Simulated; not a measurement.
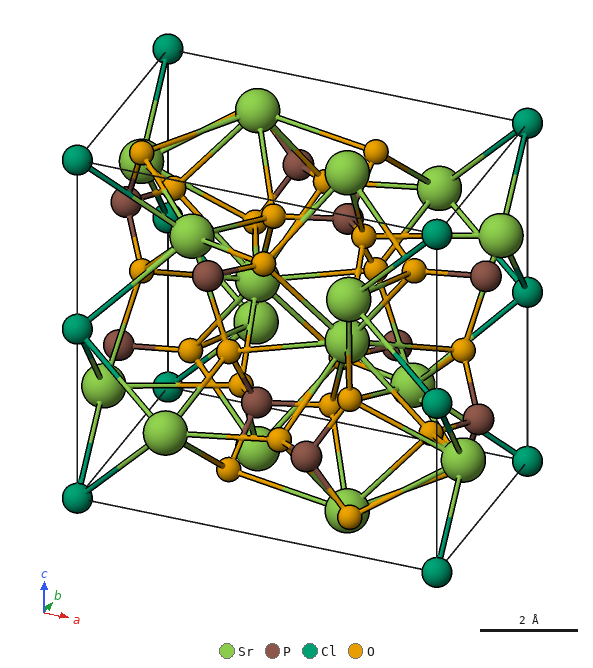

A ball-and-stick rendering, viewed slightly off an axis. The parallelepiped is the conventional unit cell.

The box has a = 9.86 Å, b = 9.86 Å, c = 7.21 Å, α = 90.00°, β = 90.00°, γ = 120.00°.

A stick is drawn for Cl–Sr up to 3.86 Å, O–P up to 2.01 Å, O–Sr up to 3.16 Å (cut-off distances).

The composition is Sr$_{5}$P$_{3}$ClO$_{12}$.

**Describe the environment of the O atoms.**

Each O has three Sr and one P (about 2.4 to 2.9 Å to Sr, 1.6 Å to P).

**What is the coordination of P?**

Four O in a tetrahedral arrangement at about 1.6 Å.

**How far does the bonding extend?**

With all bonds counted the structure is a three-dimensional framework. Leaving out the bonds to Sr, what remains is separate PO4 groups.

Provenance: a structure as deposited in the Crystallography Open Database. The atoms were relaxed in a fixed cell with DFT, PBE, plane-wave PAW, scalar-relativistic.

Run time: the run behind this (42 atoms in its input) needed 1.8 min of wall time on 4 threads (processor not recorded). Launch command: `dft run input.yaml --threads 4 --pin off --max-ram 8192MiB --backend cpu --events-out ev --progress --plain --runs-dir out`. The program was a development build.
